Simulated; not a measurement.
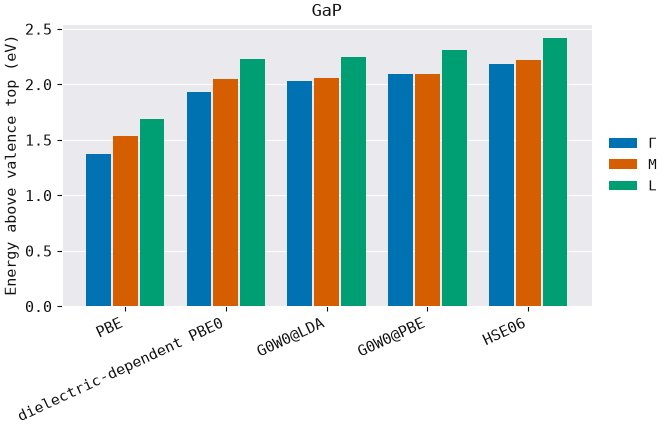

Lowest conduction level at each named k point, counted from the valence-band top at Γ, by several methods on one cell of wurtzite GaP, space group P6_3mc (No. 186), 4 atoms in the cell, relaxed with r2SCAN; a = 3.842 Å, c = 6.337 Å (hexagonal axes). All runs are without spin-orbit coupling and carry no moments.

Question: How do the methods rank at Γ?

Answer: From low to high: PBE 1.37, dielectric-dependent PBE0 1.93, G0W0@LDA 2.03, G0W0@PBE 2.09, HSE06 2.18 eV. Too close to rank are dielectric-dependent PBE0 against G0W0@LDA (different meshes), G0W0@LDA against G0W0@PBE (different GW settings) and G0W0@PBE against HSE06 (different meshes).

| method | program | Γ (eV) | M (eV) | L (eV) |
| --- | --- | --- | --- | --- |
| PBE | unnamed code | 1.37 | 1.53 | 1.69 |
| dielectric-dependent PBE0 | unnamed code | 1.93 | 2.05 | 2.23 |
| G0W0@LDA | unnamed code | 2.03 | 2.06 | 2.25 |
| G0W0@PBE | unnamed code | 2.09 | 2.09 | 2.31 |
| HSE06 | unnamed code | 2.18 | 2.22 | 2.42 |

Settings. PBE: built-in PAW set, 12×12×4 k mesh, 420 eV cutoff, Fermi-Dirac smearing of 0.02 eV. dielectric-dependent PBE0: built-in PAW set, 6×6×4 k mesh, 420 eV cutoff, fixed occupations. G0W0@LDA: LDA, built-in PAW set, 6×6×2 k mesh, 420 eV cutoff, fixed occupations, G0W0 with empty bands 304, screening cutoff 140 eV and frequency treatment contour deformation. G0W0@PBE: PBE, built-in PAW set, 6×6×2 k mesh, 420 eV cutoff, fixed occupations, G0W0 with empty bands 241, screening cutoff 120 eV and frequency treatment contour deformation. HSE06: built-in PAW set, 6×6×4 k mesh, 420 eV cutoff, fixed occupations.

These are five of the 10 methods that were run on this cell. The usual form of GaP is zincblende. dielectric-dependent PBE0, G0W0@LDA and HSE06: the PAW data sets were made with another functional. dielectric-dependent PBE0 and HSE06: the k mesh is thin for exact exchange. G0W0@LDA and G0W0@PBE: the k mesh is coarse, so the values aren't converged. G0W0@LDA and G0W0@PBE: the filled d shell of Ga makes such GW gaps lie low. LDA, GGA and most meta-GGA functionals understate gaps. The GW runs differ in bands or cutoffs. The GW values are at finite bands, cutoffs and mesh, short of the basis limit.

Time and hardware: 5 timed runs behind this (inputs of 4 atoms) took 3 s to 4.4 min of wall time each (median 2.6 min), on 2 to 4 threads of Arm Neoverse V2. For example: PBE single point, 3 s on 4 threads; HSE06 single point, 55 s on 4 threads. Launch command of the longest: `dft run input.yaml --threads 2 --pin off --max-ram 3686MiB --backend cpu --events-out ev --progress --plain --runs-dir out`. Each time covers all that its run computed. The hosts were shared with other jobs. The program was a development build.
